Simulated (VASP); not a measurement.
## Optical-spectrum calculation of NaI (part 1 of 3)

The run: optical-spectrum calculation of NaI (Fm-3m, 2 atoms in the cell). Method and program: Kohn-Sham DFT of a periodic cell, PBE, VASP PAW PBE potentials, recommended, no spin polarisation (VASP 6.6.1).

The structure derives from an entry of the Crystallography Open Database.

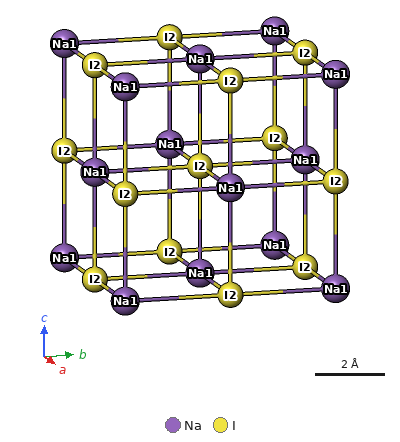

Fig. 1: The input geometry (ball-and-stick view of the cell 4 times as large as that of the calculation, set on its symmetry axes, seen slightly off an axis; atoms are numbered from 1 in the order of the input). An atom can appear more than once, as a periodic image.

Key numbers

```json
{"quantity": "outcome", "value": "converged"}
{"quantity": "space group (tolerance 0.01 Å)", "value": "Fm-3m (225)"}
{"quantity": "electrons treated", "value": "14"}
{"quantity": "free energy", "value": "−5.3764 eV"}
{"quantity": "gap on the k-point mesh", "value": "3.72 eV"}
{"quantity": "pressure", "value": "0.97 GPa"}
{"quantity": "largest force (length of the vector)", "value": "under 0.001 eV/Å"}
{"quantity": "hardware", "value": "1 thread of AMD EPYC (Zen 5), 450 GiB of memory available, shared host"}
{"quantity": "wall time", "value": "36 s"}
{"quantity": "peak memory", "value": "0.21 GiB"}
```

INCAR
```
SYSTEM = NaI
PREC = Accurate
ENCUT = 520
EDIFF = 1E-6
ISMEAR = 0
SIGMA = 0.03
LREAL = .FALSE.
LASPH = .TRUE.
NELM = 80
ALGO = Normal
ISIF = 2
LWAVE = .FALSE.
LCHARG = .FALSE.
GGA = PE
LOPTICS = .TRUE.
NBANDS = 31
NEDOS = 2000
CSHIFT = 0.1
```

KPOINTS
```
Automatic mesh
0
G
  8 8 8
  0 0 0
```

POSCAR
```
NaI                                     
1.0
    0.0000000000      3.2045523285      3.2045523285
    3.2045523285      0.0000000000      3.2045523285
    3.2045523285      3.2045523285      0.0000000000
  Na              I             
     1     1
Direct
     1.0000000000000000    1.0000000000000000    0.0000000000000000
     0.5000000000000000    0.5000000000000000    0.5000000000000000
```

Command:
```bash
cat potpaw_PBE.64/Na_pv/POTCAR potpaw_PBE.64/I/POTCAR > POTCAR
mpirun -np 1 vasp_std > vasp.out
```

OSZICAR
```
N       E                     dE             d eps       ncg     rms          rms(c)
DAV:   1     0.118175331136E+03    0.11818E+03   -0.53325E+03  1820   0.413E+02
DAV:   2     0.410266369920E+01   -0.11407E+03   -0.10327E+03  1886   0.161E+02
DAV:   3    -0.526254291594E+01   -0.93652E+01   -0.92288E+01  2285   0.407E+01
DAV:   4    -0.543643334186E+01   -0.17389E+00   -0.17376E+00  2141   0.526E+00
DAV:   5    -0.544014782338E+01   -0.37145E-02   -0.37142E-02  2219   0.789E-01    0.165E+00
DAV:   6    -0.538233519094E+01    0.57813E-01   -0.27786E-02  2267   0.678E-01    0.107E+00
DAV:   7    -0.537447034195E+01    0.78648E-02   -0.37399E-02  2362   0.599E-01    0.626E-01
DAV:   8    -0.537633736950E+01   -0.18670E-02   -0.34343E-03  2050   0.242E-01    0.419E-02
DAV:   9    -0.537634244574E+01   -0.50762E-05   -0.13772E-04  2348   0.506E-02    0.250E-02
DAV:  10    -0.537635746399E+01   -0.15018E-04   -0.17132E-05  2107   0.202E-02    0.666E-03
DAV:  11    -0.537635877726E+01   -0.13133E-05   -0.16522E-06  2176   0.687E-03    0.226E-03
DAV:  12    -0.537635893029E+01   -0.15302E-06   -0.26735E-07  2010   0.196E-03
   1 F= -.53763589E+01 E0= -.53763589E+01  d E =-.186788E-12
 imaginary and real dielectric function
```

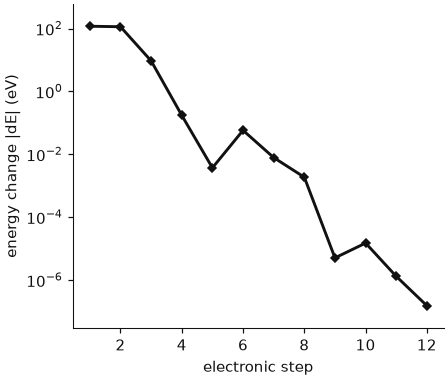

Fig. 2: Convergence of the self-consistent field: energy change |dE| against the electronic step. It takes 12 electronic steps. The density is held fixed in the first few steps, and dE rises again when its update begins.

Parts of OUTCAR
```
SYSTEM = NaI
   PREC = Accurate
   ENCUT = 520
   EDIFF = 1E-6
   ISMEAR = 0
   LREAL = .FALSE.
   LASPH = .TRUE.
   NELM = 80
   ISIF = 2
   GGA = PE

 ion  position               nearest neighbor table
   1  0.000  0.000  0.000-
   2  0.500  0.500  0.500-

  LATTYP: Found a face centered cubic cell.
 ALAT       =     6.4091046570

  Lattice vectors:

 A1 = (   0.0000000000,   3.2045523285,   3.2045523285)
 A2 = (   3.2045523285,   0.0000000000,   3.2045523285)
 A3 = (   3.2045523285,   3.2045523285,   0.0000000000)

Analysis of symmetry for initial positions (statically):
=====================================================================
 Subroutine PRICEL returns:
 Original cell was already a primitive cell.

 Routine SETGRP: Setting up the symmetry group for a
 face centered cubic supercell.

 Subroutine GETGRP returns: Found 48 space group operations
 (whereof 48 operations were pure point group operations)
 out of a pool of 48 trial point group operations.

The static configuration has the point symmetry O_h .

Analysis of symmetry for dynamics (positions and initial velocities):
=====================================================================
 Subroutine PRICEL returns:
 Original cell was already a primitive cell.

 Routine SETGRP: Setting up the symmetry group for a
 face centered cubic supercell.

 Subroutine GETGRP returns: Found 48 space group operations
 (whereof 48 operations were pure point group operations)
 out of a pool of 48 trial point group operations.

The dynamic configuration has the point symmetry O_h .

 Subroutine INISYM returns: Found 48 space group operations
 (whereof 48 operations are pure point group operations),
 and found     1 'primitive' translations

----------------------------------------------------------------------------------------

                                     Primitive cell

  volume of cell :      65.8161

  direct lattice vectors                    reciprocal lattice vectors
     0.000000000  3.204552329  3.204552329    -0.156028034  0.156028034  0.156028034
     3.204552329  0.000000000  3.204552329     0.156028034 -0.156028034  0.156028034
     3.204552329  3.204552329  0.000000000     0.156028034  0.156028034 -0.156028034

  length of vectors
     4.531921364  4.531921364  4.531921364     0.270248482  0.270248482  0.270248482

  position of ions in fractional coordinates (direct lattice)
     0.000000000  0.000000000  0.000000000
     0.500000000  0.500000000  0.500000000

  ion indices of the primitive-cell ions
   primitive index   ion index
                 1           1
                 2           2

----------------------------------------------------------------------------------------

 KPOINTS: Automatic mesh

Automatic generation of k-mesh.
 Grid dimensions read from file:
 generate k-points for:    8    8    8

 Generating k-lattice:

  Cartesian coordinates                     Fractional coordinates (reciprocal lattice)
    -0.019503504  0.019503504  0.019503504     0.125000000  0.000000000  0.000000000
     0.019503504 -0.019503504  0.019503504     0.000000000  0.125000000  0.000000000
     0.019503504  0.019503504 -0.019503504     0.000000000  0.000000000  0.125000000

  Length of vectors
     0.033781060  0.033781060  0.033781060

  Shift w.r.t. Gamma in fractional coordinates (k-lattice)
     0.000000000  0.000000000  0.000000000

 Subroutine IBZKPT returns following result:
 ===========================================

 Found     29 irreducible k-points:

 Following reciprocal coordinates:
            Coordinates               Weight
  0.000000  0.000000  0.000000      1.000000
  0.125000  0.000000  0.000000      8.000000
  0.250000  0.000000  0.000000      8.000000
  0.375000  0.000000  0.000000      8.000000
  0.500000  0.000000  0.000000      4.000000
  0.125000  0.125000  0.000000      6.000000
  0.250000  0.125000  0.000000     24.000000
  0.375000  0.125000  0.000000     24.000000
  0.500000  0.125000  0.000000     24.000000
 -0.375000  0.125000  0.000000     24.000000
 -0.250000  0.125000  0.000000     24.000000
 -0.125000  0.125000  0.000000     12.000000
  0.250000  0.250000  0.000000      6.000000
  0.375000  0.250000  0.000000     24.000000
  0.500000  0.250000  0.000000     24.000000
 -0.375000  0.250000  0.000000     24.000000
 -0.250000  0.250000  0.000000     12.000000
  0.375000  0.375000  0.000000      6.000000
  0.500000  0.375000  0.000000     24.000000
 -0.375000  0.375000  0.000000     12.000000
  0.500000  0.500000  0.000000      3.000000
  0.375000  0.250000  0.125000     24.000000
  0.500000  0.250000  0.125000     48.000000
 -0.375000  0.250000  0.125000     24.000000
 [... further k-points ...]
   k-points           NKPTS =     29   k-points in BZ     NKDIM =     29   number of bands    NBANDS=     31
   number of dos      NEDOS =   2000   number of ions     NIONS =      2
   total plane-waves  NPLWV =  46656
   dimension x,y,z NGX =    36 NGY =   36 NGZ =   36
   dimension x,y,z NGXF=    72 NGYF=   72 NGZF=   72
   ions per type =               1   1
   NGX,Y,Z   is equivalent  to a cutoff of  13.21, 13.21, 13.21 a.u.
   NGXF,Y,Z  is equivalent  to a cutoff of  26.41, 26.41, 26.41 a.u.
 SYSTEM =  NaI
   PREC   = accura    normal or accurate (medium, high low for compatibility)
   ISTART =      0    job   : 0-new  1-cont  2-samecut
   ICHARG =      2    charge: 1-file 2-atom 10-const
   ISPIN  =      1    spin polarized calculation?
   LNONCOLLINEAR =      F non collinear calculations
   LSORBIT =      F    spin-orbit coupling
   LASPH  =      T    aspherical Exc in radial PAW
   ENCUT  =  520.0 eV  38.22 Ry    6.18 a.u.   8.43  8.43  8.43*2*pi/ulx,y,z
   NELM   =     80;   NELMIN=  2; NELMDL= -5     # of ELM steps
   EDIFF  = 0.1E-05   stopping-criterion for ELM
   LREAL  =      F    real-space projection
   EDIFFG = 0.1E-04   stopping-criterion for IOM
   NSW    =      0    number of steps for IOM
   IBRION =     -1    ionic relax: 0-MD 1-quasi-New 2-CG
   NFREE  =      0    steps in history (QN), initial steepest desc. (CG)
   ISIF   =      2    stress and relaxation
   ISYM   =      2    0-nonsym 1-usesym 2-fastsym
   POTIM  = 0.5000    time-step for ionic-motion
   TEBEG  =    0.0;   TEEND  =   0.0 temperature during run
   PSTRESS=    0.0 pullay stress
   NELECT =      14.0000    total number of electrons
   NUPDOWN=      -1.0000    fix difference up-down
   EMIN   =  10.00;   EMAX   =-10.00  energy-range for DOS
   EFERMI =   0.00;   METHOD = LEGACY
   ISMEAR =     0;   SIGMA  =   0.03  broadening in eV -4-tet -1-fermi 0-gaus
   EFERMI_NEDOS =   21; number of points for ismear=-14 and -15
   IALGO  =     38    algorithm
   IMIX   =      4    mixing-type and parameters
     AMIX     =   0.40;   BMIX     =  1.00
     AMIX_MAG =   1.60;   BMIX_MAG =  1.00
  volume/ion in A,a.u.               =      32.91       222.07
  Fermi-wavevector in a.u.,A,eV,Ry     =   0.977253  1.846740 12.993870  0.955023
  Thomas-Fermi vector in A             =   2.107935
   LORBIT       =      0    0 simple, 1 ext, 2 COOP (PROOUT), +10 PAW based schemes
   GGA     = PE    functional components
   LHFCALC =     F    Hartree Fock is set to
   AEXX    =    0.0000 exact exchange contribution
   IVDW    =     0    specifies the selected vdW correction
   LEPSILON=     F    determine dielectric tensor
   LRPA    =     F    only Hartree local field effects (RPA)
 non-spin polarized calculation
 Gauss-broadening in eV      SIGMA  =   0.03
  energy-cutoff  :      520.00
  volume of cell :       65.82
 maximum number of plane-waves:      1807
 NGX is ok and might be reduce to    36
   NGX = 17   NGY = 17   NGZ = 17

 number of electron      13.9999998 magnetization

 Free energy of the ion-electron system (eV)
  ---------------------------------------------------
  ext. energy  EPLUGINS =         0.00000000
  ---------------------------------------------------
  free energy    TOTEN  =        -5.37635893 eV

  energy without entropy =       -5.37635893  energy(sigma->0) =       -5.37635893

 E-fermi :   1.1514     XC(G=0):  -7.8248     alpha+bet : -8.0365

 val. band max:        1.0169083761   @ k =   0.0000   0.0000   0.0000
 cond. band min:       4.7386125900   @ k =   0.0000   0.0000   0.0000
 fundamental gap:      3.7217042139
 Fermi energy:         1.1513742741

 k-point     1 :       0.0000    0.0000    0.0000
  band No.  band energies     occupation
      1     -21.3892      2.00000
      2     -21.3892      2.00000
      3     -21.3892      2.00000
      4     -10.0791      2.00000
      5       1.0169      2.00000
      6       1.0169      2.00000
      7       1.0169      2.00000
      8       4.7386      0.00000
      9       8.9457      0.00000
     10       8.9457      0.00000
     11       8.9457      0.00000
     12      10.8133      0.00000
     13      10.8133      0.00000
     14      11.4718      0.00000
     15      12.6713      0.00000
     16      12.6713      0.00000
     17      12.6713      0.00000
     18      17.4662      0.00000
     19      22.9338      0.00000

 k-point     2 :       0.1250    0.0000    0.0000
  band No.  band energies     occupation
      1     -21.3901      2.00000
      2     -21.3892      2.00000
      3     -21.3892      2.00000
      4     -10.0323      2.00000
      5       0.5334      2.00000
      6       0.9693      2.00000
      7       0.9693      2.00000
      8       5.2718      0.00000
      9       8.5842      0.00000
     10       9.1038      0.00000
     11       9.1038      0.00000
     12      10.3899      0.00000
     13      10.3899      0.00000
     14      12.0446      0.00000
     15      12.7177      0.00000
     16      13.5736      0.00000
     17      13.5736      0.00000
     18      18.1133      0.00000
     19      20.8208      0.00000

 k-point     3 :       0.2500    0.0000    0.0000
  band No.  band energies     occupation
      1     -21.3923      2.00000
      2     -21.3894      2.00000
      3     -21.3893      2.00000
      4      -9.9147      2.00000
      5      -0.3369      2.00000
      6       0.8600      2.00000
      7       0.8600      2.00000
      8       6.0180      0.00000
      9       8.5841      0.00000
     10       9.0064      0.00000
     11       9.0064      0.00000
     12      10.6040      0.00000
     13      10.6040      0.00000
     14      11.5348      0.00000
     15      14.6792      0.00000
     16      15.3113      0.00000
     17      15.3113      0.00000
     18      18.1850      0.00000
     19      18.1968      0.00000

 k-point     4 :       0.3750    0.0000    0.0000
  band No.  band energies     occupation
      1     -21.3944      2.00000
      2     -21.3895      2.00000
      3     -21.3895      2.00000
      4      -9.7897      2.00000
      5      -1.0186      2.00000
      6       0.7575      2.00000
      7       0.7575      2.00000
      8       6.1521      0.00000
      9       8.6341      0.00000
     10       8.6341      0.00000
     11       9.4957      0.00000
     12      11.1915      0.00000
     13      11.8405      0.00000
     14      11.8405      0.00000
     15      15.7284      0.00000
     16      15.7284      0.00000
     17      16.0142      0.00000
     18      17.3416      0.00000
     19      17.4223      0.00000

 k-point     5 :       0.5000    0.0000    0.0000
  band No.  band energies     occupation
      1     -21.3953      2.00000
      2     -21.3895      2.00000
      3     -21.3895      2.00000
      4      -9.7356      2.00000
      5      -1.2709      2.00000
      6       0.7169      2.00000
      7       0.7169      2.00000
      8       6.1175      0.00000
      9       8.4861      0.00000
     10       8.4861      0.00000
     11       9.9681      0.00000
     12      11.3960      0.00000
     13      13.3906      0.00000
     14      13.3906      0.00000
     15      13.8181      0.00000
     16      13.8181      0.00000
     17      14.8287      0.00000
     18      19.0359      0.00000
     19      19.0359      0.00000

 [... the levels of 18 k-points are left out ...]

 k-point    24 :      -0.3750    0.2500    0.1250
  band No.  band energies     occupation
      1     -21.3942      2.00000
      2     -21.3910      2.00000
      3     -21.3901      2.00000
      4      -9.6899      2.00000
      5      -0.9861      2.00000
      6       0.0530      2.00000
      7       0.5018      2.00000
      8       7.1873      0.00000
      9       7.3613      0.00000
     10       9.3441      0.00000
     11       9.3968      0.00000
     12      11.5894      0.00000
     13      12.6049      0.00000
     14      13.8213      0.00000
     15      13.9911      0.00000
     16      16.0628      0.00000
     17      16.9930      0.00000
     18      17.5935      0.00000
     19      18.0723      0.00000

 [... further k-points ...]

 [bands above 19 left out]

------------------------ aborting loop because EDIFF is reached ----------------------------------------

  FORCE on cell =-STRESS in cart. coord.  units (eV):
  Direction    XX          YY          ZZ          XY          YZ          ZX
  --------------------------------------------------------------------------------------
  -------------------------------------------------------------------------------------
  Total        0.3991766      0.3991766      0.3991766      0.0000000      0.0000000     -0.0000000
  in kB        9.7172538      9.7172538      9.7172538      0.0000000      0.0000000     -0.0000000
  external PRESSURE =       9.7172538 kB  Pullay stress =       0.0000000 kB

 VOLUME and BASIS-vectors are now :
 -----------------------------------------------------------------------------
  energy-cutoff  :      520.00
  volume of cell :       65.82
      direct lattice vectors                 reciprocal lattice vectors
     0.000000000  3.204552329  3.204552329    -0.156028034  0.156028034  0.156028034
     3.204552329  0.000000000  3.204552329     0.156028034 -0.156028034  0.156028034
     3.204552329  3.204552329  0.000000000     0.156028034  0.156028034 -0.156028034

 POSITION                                       TOTAL-FORCE (eV/Angst)
```
